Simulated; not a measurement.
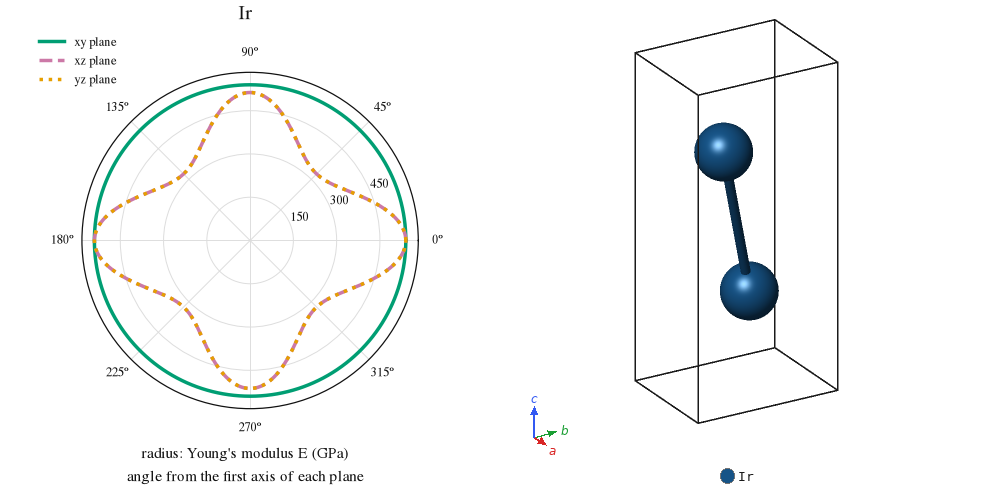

The plot gives the computed Young's modulus as a function of direction in the xy, xz and yz planes for Ir, space group P6_3/mmc (No. 194). The cell is drawn beside the plot.

Structure:
```yaml
crystal:
  lattice:
    - [2.71408, 0.00000, 0.00000]
    - [-1.35704, 2.35046, 0.00000]
    - [0.00000, 0.00000, 4.39910]
  atoms:
    - { symbol: Ir, position: [0.66667, 0.33333, 0.75000] }
    - { symbol: Ir, position: [0.33333, 0.66667, 0.25000] }
```

Method: elastic stress-strain coefficients at zero temperature from small strains of the given cell, Voigt order xx yy zz yz xz xy, Cartesian axes of the cell vectors; plane waves with PAW datasets, Γ-centred k mesh. Level: PBEsol, no spin polarisation.

- wave cutoff: 420 eV
- k mesh: 18×18×10
- occupations: Fermi–Dirac
- smearing width: 0.15 eV
- ions: relaxed
- strain amplitude: 0.005

This calculation gives: bulk modulus 393.5 GPa, shear modulus 159.7 GPa, least Young's modulus over all directions 326.2 GPa and largest 539.8 GPa.

Now the cell is compressed by 2.8 % in volume, to 13.64 Å³/atom, with its shape relaxed. Predict the effect.

The bulk modulus rises from 393.5 to 452.4 GPa (+15 %), the shear modulus rises from 159.7 to 179.4 GPa (+12 %), the least Young's modulus over all directions rises from 326.2 to 368.5 GPa (+13 %) and the largest rises from 539.8 to 606.9 GPa (+12 %). The shift of the bulk modulus amounts to a pressure derivative K′ = −d ln K/d ln V of 4.91.

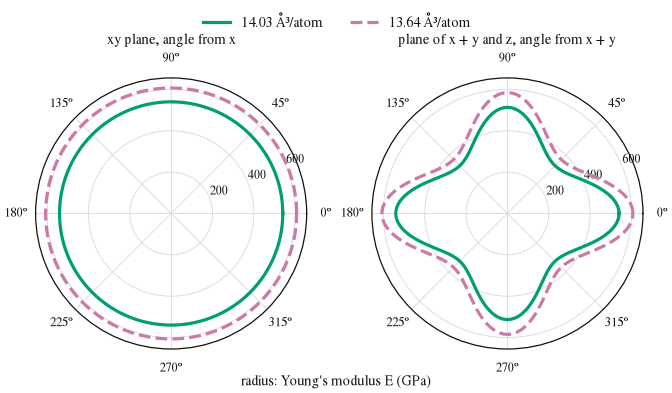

The two results together.

For both, limits of the calculation: metal sensitive to the k mesh.

Of two timed runs behind this (PBEsol elastic-constant; inputs of 2 atoms), the shorter needed 8.5 min of wall time and the longer 9 min, on one thread of Intel Xeon Platinum 8488C (Sapphire Rapids). Launch command: `dft run input.yaml --threads 1 --pin off --max-ram 3072MiB --backend cpu --events-out ev --progress --plain --runs-dir out`. The hosts were shared, so the times are rough. The program was a development build.
